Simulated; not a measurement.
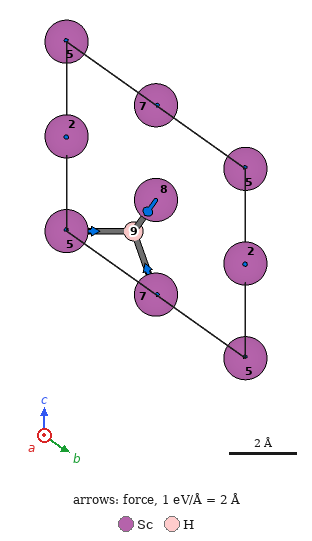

Starting geometry of crystalline Sc8H (set up in I-4m2) (coarse preliminary run) with the computed forces as blue arrows. Style: ball-and-stick. Shown: the cell of the calculation, along the a axis.

Case: 1 H put on empty site 2 of 8 host cells, relaxed.

These are results of DFT r2SCAN, scalar-relativistic, plane waves, PAW, not measurements. Settings: plane-wave cutoff 500 eV; k-point mesh 4 × 4 × 4; occupations gaussian; smearing width 0.1 eV; no spin polarisation; cell and atoms relaxed; force threshold 0.0325 eV/Å; at most 70 steps.

Question: Is this structure relaxed? If not, where do the atoms go?

Answer: It isn't relaxed: the largest force vector, on Sc atoms, is 0.51 eV/Å. The atoms end up moving mostly along the starting forces (cosine between the two patterns 1.00). Over 1 accepted move (3 points after the start) the energy falls by 5.9 meV per atom. Largest force component: 0.42 eV/Å at the start, 0.021 eV/Å at the end. Pressure: 0.82 GPa at the start and 0.03 GPa at the end. The line search rejected the trial step at point 1 of the run, counted from 0. At 1 point the geometry stayed and the basis and grid were re-selected for the new cell (energy shift of 0.2 meV per atom at most each time). The largest moves relative to the cell, 0.041 Å, are those of Sc atoms. H stays in place. Cell: a = b = c 6.585 → 6.617 Å (+0.5 %), α 120.3° → 120.2°, β 120.3° → 120.2°, γ 89.4° → 89.6°. Volume +1.6 %. Among the contacts that change: Sc–Sc 3.275 → 3.362 Å, Sc–Sc 3.292 → 3.376 Å, Sc–Sc 3.292 → 3.240 Å, Sc–Sc 3.275 → 3.231 Å. The space group, which depends on the tolerance, stays I-4m2 (No. 119). Cost: 49 s on 2 threads of Arm Neoverse V2, on a shared host, peak memory 0.97 GiB.
